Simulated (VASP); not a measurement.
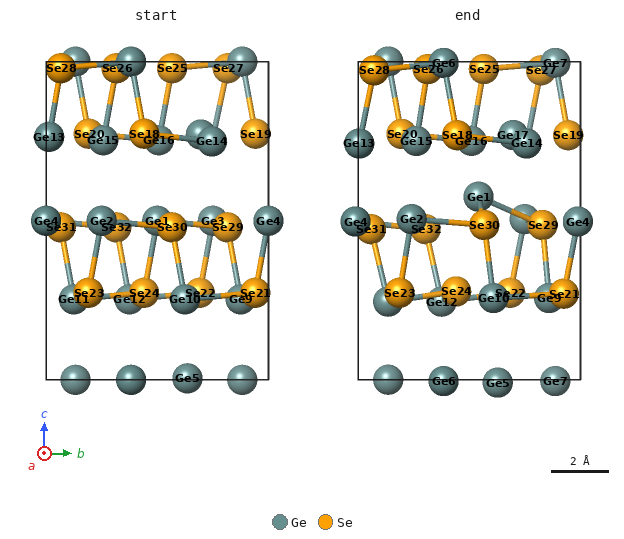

The structure of a defect cell of composition Ge₁₇Se₁₅ before (left) and after (right) a relaxation, at one scale.

A ball-and-stick model of the cell of the calculation (origin shifted), seen along the a axis.

The run lets the atoms move in a fixed cell.

Computed with Kohn-Sham DFT of a periodic cell, PBE, VASP PAW PBE potentials, recommended in VASP 6.6.1.

The input:
```
ALGO = Normal
EDIFF = 1E-6
EDIFFG = -0.025
ENCUT = 450
GGA = PE
IBRION = 2
ICORELEVEL = 1
ISIF = 2
ISMEAR = 0
ISYM = 0
LASPH = T
LCHARG = F
LREAL = Auto
LUSENCCL = F
LWAVE = F
NELECT = 330.0
NELM = 80
NSW = 70
PREC = Normal
SIGMA = 0.01
```

Run as
```bash
cat potpaw_PBE.64/Ge_d/POTCAR potpaw_PBE.64/Se/POTCAR > POTCAR
mpirun -np 1 vasp_std > vasp.out
```

Question: Describe what moved and what it gained.

Answer: The largest move is that of a Ge atom, 0.93 Å along [1 1 2]. By element the largest moves are Ge 0.93 Å, Se 0.15 Å. The cell doesn't change. Near-neighbour distances that change, for instance: Ge–Se 2.587 → 3.453 Å, Ge–Se 2.458 → 2.639 Å, Ge–Ge 2.679 → 2.563 Å, Ge–Ge 2.445 → 2.558 Å. Near contacts open, among them: Ge–Se (2.59 → 3.45 Å). Among the angles between lasting bonds that change: Ge–Se–Ge 102.9° → 114.1°, Ge–Ge–Ge 98.6° → 105.8°, Ge–Se–Ge 102.9° → 108.1°. Over 33 geometry steps the energy falls by 0.750 eV per cell of the calculation. The largest force component goes from 0.93 to 0.023 eV/Å.

Timing: the PBE relaxation behind this (32 atoms in its input) took 69 min (wall time) on one NVIDIA H100 GPU, with one MPI rank of AMD EPYC 7R13 (Zen 3). The host and GPU were shared with other jobs.
